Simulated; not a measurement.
# YCu: what the electrons do

Space group Pm-3m. The cell comes from a database of computed structures, not from a measurement.

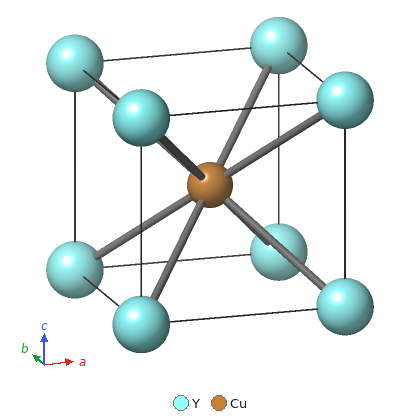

The conventional cell.

Input file:

```
crystal:
  lattice:
    - [3.45811539, 0.0, 0.0]
    - [0.0, 3.45811539, 0.0]
    - [0.0, 0.0, 3.45811539]
  atoms:
    - { symbol: "Y", position: [0.0, 0.0, 0.0] }
    - { symbol: Cu, position: [0.5, 0.5, 0.5] }
basis:
  ecutwfc: 500
  fft_grid_basis: typed
kpoints:
  mp_grid: { grid: [10, 10, 10] }
hamiltonian:
  xc: pbesol
scf:
  occupations: { method: gaussian, width: 0.05 }
output:
  forces: true
  stress: true
  eigenvalues: true
  bader: true
  write_density: true
  volumetric_format: npy
  elf: true
```

Command:

```sh
dft run input.yaml --threads 1 --pin off --max-ram 2560MiB --backend cpu --events-out ev --progress --plain --runs-dir out
```

The picture shows the conventional cell (a = 3.46 Å, b = 3.46 Å, c = 3.46 Å, α = 90.00°, β = 90.00°, γ = 90.00°).

Level of theory: DFT PBEsol, scalar-relativistic, plane waves, PAW.

Core electrons are frozen (PAW), so the maps are meaningful between the atoms, not at the nuclei.

### 1. Bonding charge

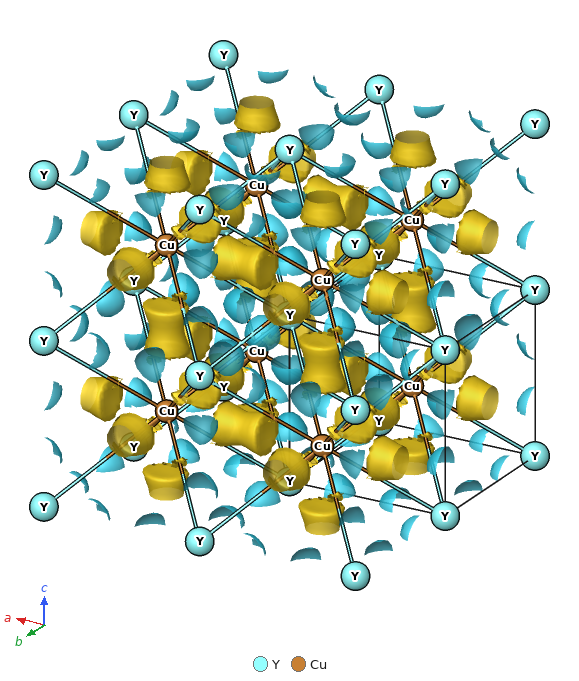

Bonding charge density, ρ(crystal) − Σ ρ(neutral atoms): yellow surfaces at +0.03 and cyan ones at −0.03 e/Å³, in the conventional cell, repeated, seen at an oblique angle (the regions close to the nuclei are left out). Cores are masked to 1.0 Å (Y) and 0.9 Å (Cu).

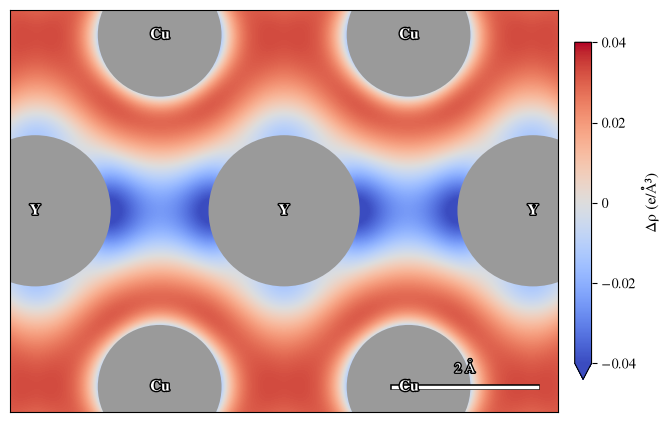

Second picture: a map on the (110) plane of the conventional cell, with grey discs over the atomic cores.

Q: Describe the bonding charge.

A: Cu–Y (2.99 Å): Δρ is +0.02 e/Å³ at the midpoint.
Y–Y (3.46 Å): Δρ is −0.02 e/Å³ at the midpoint.
Over the whole cell, outside the masked cores, the largest gain, 0.03 e/Å³, lies 1.6 Å from a copper nucleus, and the largest loss lies at the edge of the masked core of Y.
In all about 0.24 e an atom is rearranged against the free atoms.

### 2. States by energy

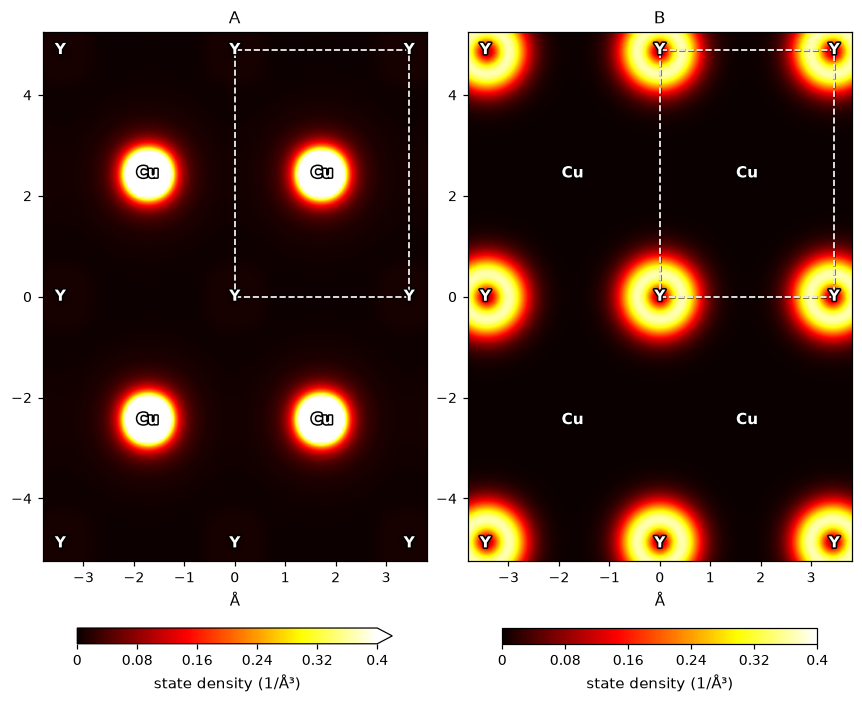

YCu: densities of the states in two energy windows, on the (011) plane of the conventional cell.

Q: The windows, about the Fermi level, are −22.9 to −22.2 eV and −4.3 to −2.2 eV. Which panel shows which?

A: Panel A: −4.3 to −2.2 eV, the middle third of the occupied valence band, mainly Cu 3d (85 %) and Y 4d (10 %).
Panel B: −22.9 to −22.2 eV, a separate group of bands (semicore or deep states), mainly Y 4p (over 95 %).
The characters are Löwdin shares on a minimal set of atomic orbitals.

### 3. Another level of theory

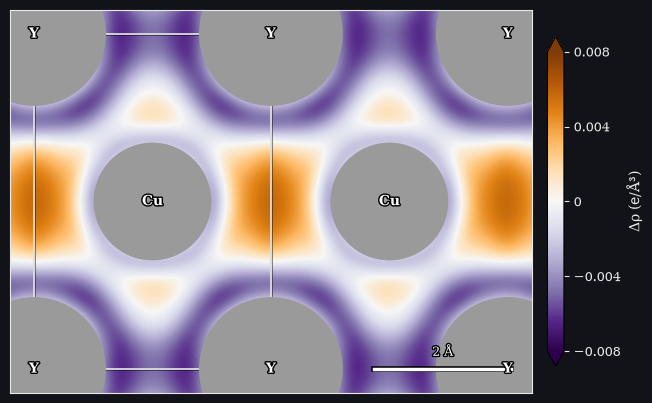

YCu: difference of two self-consistent densities at the same geometry, ρ(r2SCAN) − ρ(PBEsol), on the (011̄) plane of the conventional cell. Grey discs cover the cores, where the PAW densities can't be compared. Cores are masked to 1.0 Å (Y) and 0.9 Å (Cu).

Both runs: unnamed code, scalar-relativistic, plane waves and PAW, same cutoff, k-points and PAW files (made with PBE).

Q: What differs between the two levels of theory?

A: Against PBEsol, and outside the masked cores, the largest gain, 0.006 e/Å³, lies 1.7 Å from a copper nucleus, and the largest loss, 0.006 e/Å³, lies 1.2 Å from an yttrium nucleus. Bader charges are Y +1.35 and Cu −1.35 e with PBEsol and Y +1.50 and Cu −1.50 e with r2SCAN. Among metals such charges hang on how the charge between the atoms is shared out. At this volume the pressure is −2 GPa with PBEsol and 1 GPa with r2SCAN.

### 4. Change of volume

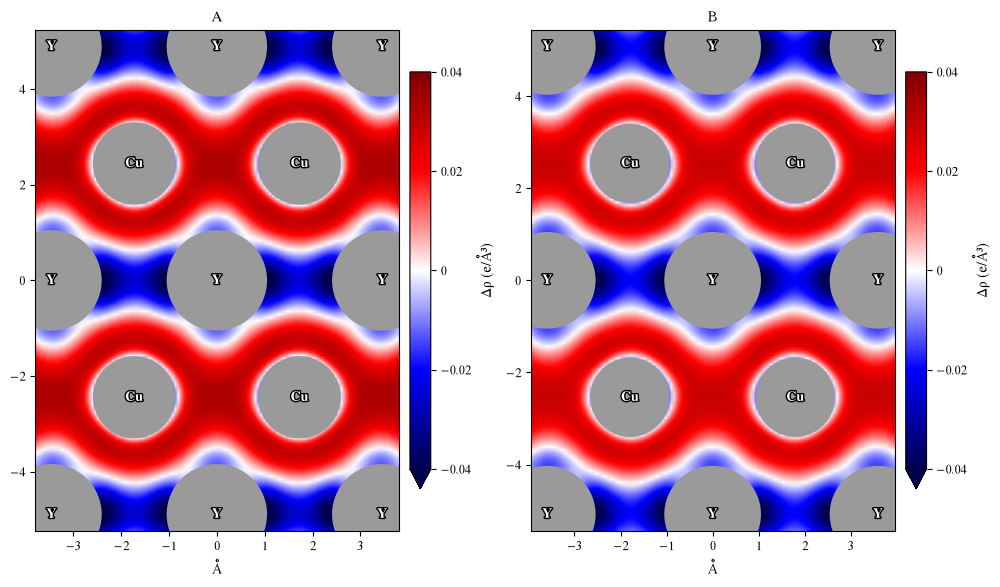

YCu: deformation density on the (110) plane of the conventional cell at two volumes, with the same fractional coordinates and one colour scale. Grey discs cover the cores.

Q: Which panel is the larger cell, by how much, and what changes?

A: B is the larger cell: B has 112 % of the volume of A. From A to B, Cu–Y goes from 2.99 to 3.11 Å, and Δρ at its midpoint from +0.02 to +0.017 e/Å³. The pressure is −2.0 GPa in A and −8.3 GPa in B. The rearranged charge is 0.24 e an atom in A and 0.24 e in B.

### 5. Putting it together

The two pressures give a mean stiffness −ΔP/Δln V of about 55 GPa over this range, with the atoms held at their fractional positions.

Cost: 4 timed runs behind this (inputs of 2 atoms) took 3.2 to 14 s of wall time each, on one thread of Arm Neoverse V1. The hosts were shared, and the program was a development build.
